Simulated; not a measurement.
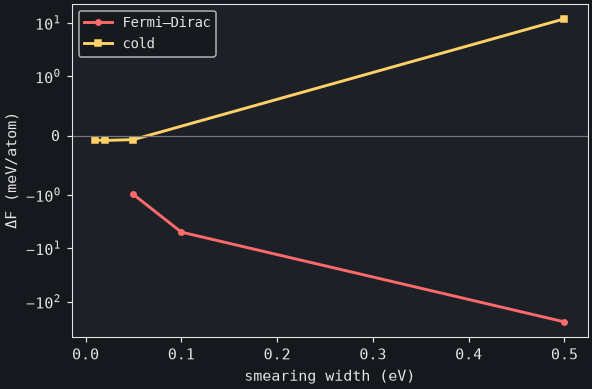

Free energy against smearing width for several smearing schemes.
System: Bi2Te3 (R3m, 5 atoms in the cell).
Method: DFT PBE, scalar-relativistic, plane waves, PAW; cutoff 420 eV, 12×12×12 k-mesh.
ΔF is counted from the tetrahedron result.

How far does each scheme shift the free energy at its largest width?

Answer. Fermi–Dirac smearing: −240 meV/atom at 0.5 eV. Cold smearing: 12 meV/atom at 0.5 eV. Plain smearing lowers the free energy by a term of second order in the width; Methfessel–Paxton and cold smearing are built to cancel that term.

Cost: 8 timed runs behind this (PBE single point; inputs of 5 atoms) took 38 to 52 s of wall time each (median 40 s), on one thread of AMD EPYC 9B45 (Zen 5). The hosts were shared, and the program was a development build.
